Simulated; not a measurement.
# Single-point calculation of CaFe₂As₂ (part 2 of 2)

CaFe₂As₂ (I4/mmm, 10 atoms in the cell); DFT PBE, scalar-relativistic, plane waves, PAW, spin-polarised; cutoff 420 eV, 6×6×6 k-mesh, Gaussian smearing of 0.05 eV, collinear spins. The structure derives from a Materials Project entry.

Geometry of the input (Å; fractional positions):
```
0.0000  2.7609  5.7599
0.0000  2.7609  -5.7599
-5.5218  0.0000  0.0000
Ca 1.0000  -0.0000  -0.5000
Fe 0.5000  -0.0000  -0.2500
Fe 1.5000  0.0000  -0.7500
As 1.3735  -0.3735  -0.5000
As 0.6265  0.3735  -0.5000
Ca 1.5000  0.5000  0.0000
Fe 1.0000  0.5000  0.2500
Fe 2.0000  0.5000  -0.2500
As 1.8735  0.1265  0.0000
As 1.1265  0.8735  0.0000
```

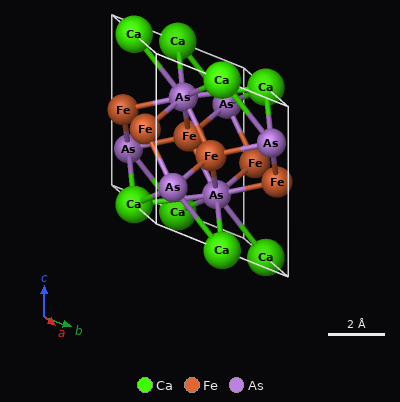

**Figure 1.** The structure (ball-and-stick view of the reduced cell, seen slightly off an axis).

The program's output, continued
```
SCF iter   1: F=—  HF=-40989.377090 eV  |F-HF|=—  |Δ(HF+E_count)|=         —  Δρ=1.01e-1 (↑3.33e-2 ↓1.01e-1)  dr2=4.16e1  dr2_m=2.81e0  M=6.070 μB ∫|m|=6.805 μB  β_m=0.30  ethr=3.10e-3  ⟨swp⟩=6.9  Hψ=38428  notcnv=0  defer=119
preconditioner: auto → Kerker (q_TF=auto, 2.640 Å⁻¹)  [metal: Δε(μ)=0.003 eV  Ē_g=6.528 eV  σ=0.050 eV  W_gap=0.03  n_scr=62 (ndim 8)  ℏωp=21.0 eV  f_vac=0.000  D(μ)=12.72/eV (n_scr^D=134)]
spin=Collinear: Kerker preconditioning applied to the charge; magnetization (m = ρ↑ − ρ↓) channel mixes plain (no charge-response kernel on spin).
SCF iter   2: F=—  HF=-40986.519309 eV  |F-HF|=—  |Δ(HF+E_count)|=    2.86e0  Δρ=4.80e-2 (↑4.13e-2 ↓4.80e-2)  dr2=1.16e1  dr2_m=1.37e-1  M=8.952 μB ∫|m|=9.451 μB  β_m=1.00  ethr=3.10e-3  ⟨swp⟩=3.0  Hψ=19854  notcnv=0  defer=1295
SCF iter   3: F=—  HF=-40985.467662 eV  |F-HF|=—  |Δ(HF+E_count)|=    1.05e0  Δρ=1.63e-2 (↑1.53e-2 ↓1.63e-2)  dr2=2.70e0  dr2_m=2.38e-2  M=8.408 μB ∫|m|=9.161 μB  β_m=0.30  ethr=3.10e-3  ⟨swp⟩=2.8  Hψ=14191  notcnv=0  defer=1231
SCF iter   4: F=—  HF=-40984.746528 eV  |F-HF|=—  |Δ(HF+E_count)|=   7.21e-1  Δρ=6.79e-3 (↑6.79e-3 ↓6.58e-3)  dr2=1.29e-1  dr2_m=3.73e-2  M=8.878 μB ∫|m|=9.542 μB  β_m=1.00  ethr=1.88e-3  ⟨swp⟩=3.4  Hψ=16403  notcnv=0  defer=1236
SCF iter   5: F=—  HF=-40984.731369 eV  |F-HF|=—  |Δ(HF+E_count)|=   1.52e-2  Δρ=7.48e-3 (↑3.53e-3 ↓7.48e-3)  dr2=1.11e-1  dr2_m=2.72e-2  M=9.177 μB ∫|m|=9.841 μB  β_m=1.00  ethr=8.98e-5  ⟨swp⟩=2.5  Hψ=17361  notcnv=0  defer=1227
SCF iter   6: F=—  HF=-40984.736817 eV  |F-HF|=—  |Δ(HF+E_count)|=   5.45e-3  Δρ=1.59e-3 (↑9.97e-4 ↓1.59e-3)  dr2=4.81e-3  dr2_m=1.68e-3  M=9.244 μB ∫|m|=9.921 μB  β_m=1.00  ethr=7.69e-5  ⟨swp⟩=2.1  Hψ=15586  notcnv=0  defer=1224
SCF iter   7: F=—  HF=-40984.759602 eV  |F-HF|=—  |Δ(HF+E_count)|=   2.28e-2  Δρ=1.72e-3 (↑1.72e-3 ↓6.33e-4)  dr2=4.00e-3  dr2_m=1.33e-3  M=9.292 μB ∫|m|=9.975 μB  β_m=0.30  ethr=3.34e-6  ⟨swp⟩=2.0  Hψ=16682  notcnv=0  defer=1224
Mixer restart at iter 7: flushing history
spin-set hold released at iteration 7 (site moments contracting): the magnetisation degrees of freedom join the quasi-Newton model from the next iteration; the mixer history was flushed
SCF iter   8: F=—  HF=-40984.780580 eV  |F-HF|=—  |Δ(HF+E_count)|=   2.10e-2  Δρ=1.68e-3 (↑1.68e-3 ↓1.46e-3)  dr2=1.86e-3  dr2_m=3.58e-3  M=9.346 μB ∫|m|=10.033 μB  β_m=0.65  ethr=2.78e-6  ⟨swp⟩=2.2  Hψ=11046  notcnv=0  defer=1218
SCF iter   9: F=—  HF=-40984.809296 eV  |F-HF|=—  |Δ(HF+E_count)|=   2.87e-2  Δρ=3.29e-3 (↑3.29e-3 ↓1.24e-3)  dr2=2.98e-2  dr2_m=1.86e-3  M=9.431 μB ∫|m|=10.138 μB  β_m=0.62  ethr=1.29e-6  ⟨swp⟩=2.2  Hψ=16960  notcnv=0  defer=1218
SCF iter  10: F=—  HF=-40984.807479 eV  |F-HF|=—  |Δ(HF+E_count)|=   1.82e-3  Δρ=2.48e-3 (↑4.42e-4 ↓2.48e-3)  dr2=1.56e-2  dr2_m=1.86e-3  M=9.530 μB ∫|m|=10.252 μB  β_m=0.64  ethr=1.29e-6  ⟨swp⟩=2.5  Hψ=17654  notcnv=0  defer=1216
SCF iter  11: F=—  HF=-40984.807120 eV  |F-HF|=—  |Δ(HF+E_count)|=   3.60e-4  Δρ=1.23e-3 (↑1.96e-4 ↓1.23e-3)  dr2=3.85e-3  dr2_m=4.88e-4  M=9.518 μB ∫|m|=10.244 μB  β_m=0.55  ethr=1.29e-6  ⟨swp⟩=2.0  Hψ=14333  notcnv=0  defer=1210
SCF iter  12: F=—  HF=-40984.806804 eV  |F-HF|=—  |Δ(HF+E_count)|=   3.15e-4  Δρ=3.45e-4 (↑4.63e-5 ↓3.45e-4)  dr2=2.77e-4  dr2_m=5.27e-5  M=9.511 μB ∫|m|=10.238 μB  β_m=0.50  ethr=1.29e-6  ⟨swp⟩=2.3  Hψ=11708  notcnv=0  defer=1210
SCF iter  13: F=—  HF=-40984.806800 eV  |F-HF|=—  |Δ(HF+E_count)|=   3.97e-6  Δρ=2.46e-5 (↑1.91e-5 ↓2.46e-5)  dr2=7.03e-6  dr2_m=3.09e-7  M=9.510 μB ∫|m|=10.239 μB  β_m=0.75  ethr=1.92e-7  ⟨swp⟩=1.9  Hψ=10016  notcnv=0  defer=1210
SCF iter  14: F=—  HF=-40984.806751 eV  |F-HF|=—  |Δ(HF+E_count)|=   4.97e-5  Δρ=7.44e-6 (↑5.85e-6 ↓7.44e-6)  dr2=3.28e-7  dr2_m=3.59e-8  M=9.509 μB ∫|m|=10.238 μB  β_m=0.75  ethr=4.88e-9  ⟨swp⟩=2.3  Hψ=14487  notcnv=0  defer=1210
SCF iter  15: F=—  HF=-40984.806751 eV  |F-HF|=—  |Δ(HF+E_count)|=   6.81e-8  Δρ=4.91e-6 (↑3.88e-6 ↓4.91e-6)  dr2=1.61e-7  dr2_m=2.47e-9  M=9.509 μB ∫|m|=10.238 μB  β_m=0.87  ethr=6.94e-11  ⟨swp⟩=10.7  Hψ=44414  notcnv=0
iter 16 met the thresholds in force, and the SCF goes on: an eigenvalue changes by 0.63 meV, over its tolerance of 0.50 meV (output.eigenvalues, Limitations)
SCF iter  16: F=-40984.806751 eV  HF=-40984.806751 eV  |F-HF|=3.82e-8  |Δ(HF+E_count)|=  9.39e-10  Δρ=2.34e-6 (↑2.34e-6 ↓2.31e-6)  dr2=3.89e-8  dr2_m=1.13e-10  M=9.509 μB ∫|m|=10.238 μB  β_m=0.82  ethr=6.94e-11  ⟨swp⟩=3.1  Hψ=24330  notcnv=0
SCF iter  17: F=-40984.806751 eV  HF=-40984.806751 eV  |F-HF|=1.67e-9  |Δ(HF+E_count)|=   3.39e-9  Δρ=6.98e-7 (↑3.70e-7 ↓6.98e-7)  dr2=2.17e-9  dr2_m=6.12e-11  M=9.509 μB ∫|m|=10.238 μB  ethr=2.70e-11  ⟨swp⟩=2.0  Hψ=25998  notcnv=0
SCF 1 converged in 17 iterations: F = -40984.806751 eV  dr2 = 2.17e-9
  greatest PAW one-centre occupation: 1.002 electrons in one spin orbital (limit 2), on the Fe atom at site 7 (counted from 0), in its partial waves of l = 1
SCF converged after 17 iterations
an eigenvalue changed by more than its tolerance at an iteration that met the thresholds in force, so the SCF went on 1 time: the last check found none over its tolerance
Magnetization: 9.5086 μB (76.7543 up, 67.2457 down)
Absolute magnetization: 10.2480 μB (∫|ρ↑−ρ↓|, with the PAW one-centre terms)
Spin contamination: 0.3321 ħ² per cell (⟨S²⟩ above its minimum at these occupations)
Per-site moments (μB) at R_I (Å): [(0.03836090349610602, 1.2876989236453997), (2.2991455699767016, 0.9965385283418207), (2.2991455699767025, 0.9965385283418207), (-0.022668844396352427, 0.9965385283418207), (-0.022668844396352427, 0.9965385283418207), (0.03836090349610655, 1.2876989236453997), (2.2991455699767025, 0.9965385283418207), (2.2991455699767016, 0.9965385283418207), (-0.0226688443963524, 0.9965385283418209), (-0.02266884439635252, 0.9965385283418207)]
Free energy (F): -40984.806751 eV
Harris-Foulkes:  -40984.806751 eV  (|F-HF|=1.67e-9)
Internal energy: -40984.798522 eV  (E = F + TS)
E sigma→0 (E₀):  -40984.802636 eV
Entropy (-TS):   -0.008228 eV (-0.823 meV/atom)
Fermi energy:    12.896123 eV
--- Per-component energies (eV) ---
  E_band       = -2192.005620
  E_kinetic    = 2374.579244
  E_local      = -20071.159533  (includes V_loc(G=0)·N_el)
  E_nonlocal   = -1665.670259
  E_hartree    = 9425.522639
  E_xc         = -1063.943390
  E_vxc        = -1268.365220  (∫ρ·V_xc dr)
  E_paw        = -14532.896684  (= ΣΔE_a)
  E_vpaw       = -412.431718  (= ΣTr[D̂ρ^β])
  E_aug_tail   = 0.003300  (compensation charges beyond the density's cutoff)
  E_ewald      = -15451.233839
  E_smearing   = -0.008228  (= −TS)
  E_closure    = 0.000000  (closes the sum)
  Σ components = -40984.806751   (vs F -40984.806751, Δ=0.00e0)
--- Forces (eV/Å), atoms counted from 1 ---
  atom   1  Ca     0.00000000    -0.00000000     0.00000000
  atom   2  Fe    -0.00000000    -0.00000000     0.00000000
  atom   3  Fe     0.00000000    -0.00000000     0.00000000
  atom   4  As     0.00000000    -0.00000000    -0.00308605
  atom   5  As     0.00000000    -0.00000000     0.00308605
  atom   6  Ca     0.00000000    -0.00000000     0.00000000
  atom   7  Fe    -0.00000000    -0.00000000     0.00000000
  atom   8  Fe     0.00000000    -0.00000000     0.00000000
  atom   9  As     0.00000000     0.00000000    -0.00308605
  atom  10  As     0.00000000    -0.00000000     0.00308605
  max |Σ_I F_I| component: 4.34e-18 eV/Å
--- Stress (GPa, compression-positive) ---
        0.104516       0.000000       0.000000
        0.000000       0.067668      -0.000000
        0.000000       0.000000       0.118518
  P = ⅓ Tr σ = 0.0969 GPa (0.969 kbar)
--- Band table (eV; the first three rows and the last of 104) ---
  k-point 0 ↑: bands = ["-75.4292", "-75.4214", "-75.4214", "-75.4138", "-41.5941", "-41.5934", "-41.5845", "-41.5838", "-41.5072", "-41.5065", "-41.4998", "-41.4992", "-41.3964", "-41.3875", "-41.3875", "-41.3791", "-28.2284", "-28.2176", "-22.7630", "-22.7620", "-22.7585", "-22.7567", "-22.7565", "-22.7564", "-22.7514", "-22.7496", "-22.7494", "-22.7493", "-22.7400", "-22.7388", "-22.7129", "-22.7120", "-22.7102", "-22.7096", "-22.7018", "-22.7017", "-22.7015", "-22.7003", "-9.3422", "-9.3417", "-9.2604", "-9.2603", "-9.2322", "-9.2041", "0.0052", "1.3716", "2.0998", "2.3681", "6.5516", "7.2010", "7.3607", "8.5376", "8.6521", "8.6710", "8.6717", "8.9486", "9.3711", "9.4381", "9.8866", "10.0179", "10.0185", "10.0196", "10.0408", "10.1108", "10.7567", "10.7761", "10.9203", "10.9424", "10.9704", "10.9711", "11.2085", "11.7023", "11.7028", "12.0519", "12.0898", "12.3247", "12.4869", "13.5890", "13.8339", "13.8343", "15.0753", "15.6737", "15.9801", "16.3985", "16.6566", "16.9339", "17.1517", "17.1857", "17.5935", "17.5936", "17.6119", "17.8134", "17.8241"]
  k-point 1 ↑: bands = ["-75.4287", "-75.4219", "-75.4209", "-75.4143", "-41.5934", "-41.5876", "-41.5851", "-41.5782", "-41.5124", "-41.5067", "-41.5048", "-41.5003", "-41.3958", "-41.3881", "-41.3869", "-41.3797", "-28.2277", "-28.2183", "-22.7630", "-22.7621", "-22.7583", "-22.7567", "-22.7565", "-22.7565", "-22.7513", "-22.7497", "-22.7494", "-22.7493", "-22.7399", "-22.7388", "-22.7127", "-22.7119", "-22.7103", "-22.7098", "-22.7018", "-22.7017", "-22.7014", "-22.7004", "-9.3389", "-9.3362", "-9.2680", "-9.2658", "-9.2301", "-9.2058", "0.0980", "1.2886", "2.1107", "2.3422", "6.6639", "7.1568", "7.4964", "8.4451", "8.5075", "8.6947", "8.7215", "8.9375", "9.4375", "9.4968", "9.7992", "9.9328", "10.0008", "10.0253", "10.0846", "10.1831", "10.5948", "10.7143", "10.7515", "10.8878", "10.9590", "11.1249", "11.1469", "11.4298", "11.5648", "12.2526", "12.3863", "12.4881", "12.6807", "12.8921", "13.2941", "14.6747", "15.5850", "15.7203", "15.7620", "16.0346", "16.8648", "16.9092", "17.2080", "17.2771", "17.3403", "17.5228", "17.5506", "17.7748", "18.1177"]
  k-point 2 ↑: bands = ["-75.4272", "-75.4233", "-75.4195", "-75.4157", "-41.5917", "-41.5869", "-41.5718", "-41.5627", "-41.5283", "-41.5204", "-41.5053", "-41.5016", "-41.3942", "-41.3897", "-41.3854", "-41.3812", "-28.2257", "-28.2202", "-22.7628", "-22.7623", "-22.7578", "-22.7568", "-22.7567", "-22.7566", "-22.7509", "-22.7500", "-22.7494", "-22.7493", "-22.7397", "-22.7391", "-22.7121", "-22.7115", "-22.7106", "-22.7104", "-22.7018", "-22.7018", "-22.7012", "-22.7006", "-9.3281", "-9.3213", "-9.2873", "-9.2807", "-9.2246", "-9.2105", "0.3533", "1.0488", "2.1454", "2.2781", "6.9544", "7.1544", "7.8897", "8.1436", "8.1755", "8.7557", "8.8994", "8.9283", "9.2027", "9.6011", "9.6382", "9.7094", "9.9254", "9.9314", "10.2783", "10.3860", "10.5448", "10.6936", "10.7095", "10.8271", "10.9296", "10.9908", "11.0875", "11.2298", "11.4135", "12.2623", "12.4114", "12.4612", "12.4876", "12.7140", "13.7477", "15.3673", "15.6569", "15.8278", "15.8680", "16.1352", "16.6137", "16.7238", "17.0866", "17.1520", "17.2701", "17.4498", "17.5874", "18.2087", "18.9971"]
  k-point 51 ↓: bands = ["-72.7794", "-72.7794", "-72.7710", "-72.7710", "-38.9559", "-38.9559", "-38.9151", "-38.9151", "-38.9119", "-38.9119", "-38.9053", "-38.9053", "-38.9021", "-38.9021", "-38.8578", "-38.8578", "-28.1974", "-28.1974", "-22.7696", "-22.7696", "-22.7605", "-22.7605", "-22.7591", "-22.7591", "-22.7532", "-22.7532", "-22.7523", "-22.7523", "-22.7464", "-22.7464", "-22.7121", "-22.7121", "-22.7105", "-22.7105", "-22.7060", "-22.7060", "-22.7057", "-22.7057", "-9.2672", "-9.2672", "-9.2594", "-9.2594", "-9.2188", "-9.2188", "1.2385", "1.2385", "1.5096", "1.5096", "8.1753", "8.1753", "8.5528", "8.5528", "8.7514", "8.7514", "9.5936", "9.5936", "9.8710", "9.8710", "10.4153", "10.4153", "11.4807", "11.4807", "11.7370", "11.7370", "12.2481", "12.2481", "13.3182", "13.3182", "13.3239", "13.3239", "13.3261", "13.3261", "13.8714", "13.8714", "14.0776", "14.0776", "14.2077", "14.2077", "15.1821", "15.1821", "15.3023", "15.3023", "16.0469", "16.0469", "17.1555", "17.1555", "17.5210", "17.5210", "18.2771", "18.2771", "18.3795", "18.3795", "18.8178"]
--- Löwdin populations: 10 sites ---
  site symbol       q [e]    m [muB]
     0     Ca      8.4245    -0.0098
     1     Fe     15.5410     2.3566
     2     Fe     15.5410     2.3566
     3     As     15.7950     0.0390
     4     As     15.7950     0.0390
     5     Ca      8.4245    -0.0098
     6     Fe     15.5410     2.3566
     7     Fe     15.5410     2.3566
     8     As     15.7950     0.0390
     9     As     15.7950     0.0390
  spilling = 0.012548 (of n_electrons = 144.000000)
```

File populations.tsv
```
# site	symbol	l	j	q_up	q_dn
# orbitals = lowdin
# n_electrons = 144.000000
# spilling = 0.012548
0	Ca	0_3S	-	0.994992	0.995068
0	Ca	0_4S	-	0.216053	0.226410
0	Ca	1_3P	-	2.996325	2.995681
1	Fe	0_3S	-	0.992377	0.992628
1	Fe	0_4S	-	0.304403	0.278609
1	Fe	1_3P	-	2.997845	2.997560
1	Fe	2_3D	-	4.654174	2.323394
2	Fe	0_3S	-	0.992377	0.992628
2	Fe	0_4S	-	0.304403	0.278609
2	Fe	1_3P	-	2.997845	2.997560
2	Fe	2_3D	-	4.654174	2.323394
3	As	0_4S	-	0.876090	0.854571
3	As	1_4P	-	2.041482	2.024270
3	As	2_3D	-	4.999453	4.999135
4	As	0_4S	-	0.876090	0.854571
4	As	1_4P	-	2.041482	2.024270
4	As	2_3D	-	4.999453	4.999135
5	Ca	0_3S	-	0.994992	0.995068
5	Ca	0_4S	-	0.216053	0.226410
5	Ca	1_3P	-	2.996325	2.995681
6	Fe	0_3S	-	0.992377	0.992628
6	Fe	0_4S	-	0.304403	0.278609
6	Fe	1_3P	-	2.997845	2.997560
6	Fe	2_3D	-	4.654174	2.323394
7	Fe	0_3S	-	0.992377	0.992628
7	Fe	0_4S	-	0.304403	0.278609
7	Fe	1_3P	-	2.997845	2.997560
7	Fe	2_3D	-	4.654174	2.323394
8	As	0_4S	-	0.876090	0.854571
8	As	1_4P	-	2.041482	2.024270
8	As	2_3D	-	4.999453	4.999135
9	As	0_4S	-	0.876090	0.854571
9	As	1_4P	-	2.041482	2.024270
9	As	2_3D	-	4.999453	4.999135
```

Summary

```tsv
quantity	value
outcome	converged
space group (tolerance 0.01 Å)	I4/mmm (139)
electrons treated	144
free energy	−40984.8068 eV
Fermi energy	12.896 eV
gap on the k-point mesh	none (metallic)
net moment of the cell	9.51 μB
integrated absolute moment	10.25 μB
pressure	0.10 GPa
largest force (length of the vector)	0.003 eV/Å
hardware	8 threads of Intel Xeon @ 2.50GHz (Skylake/Cascade Lake), 189 GiB of memory available, shared host
wall time	52 s (CPU time 6.2 min)
peak memory	1.9 GiB
```
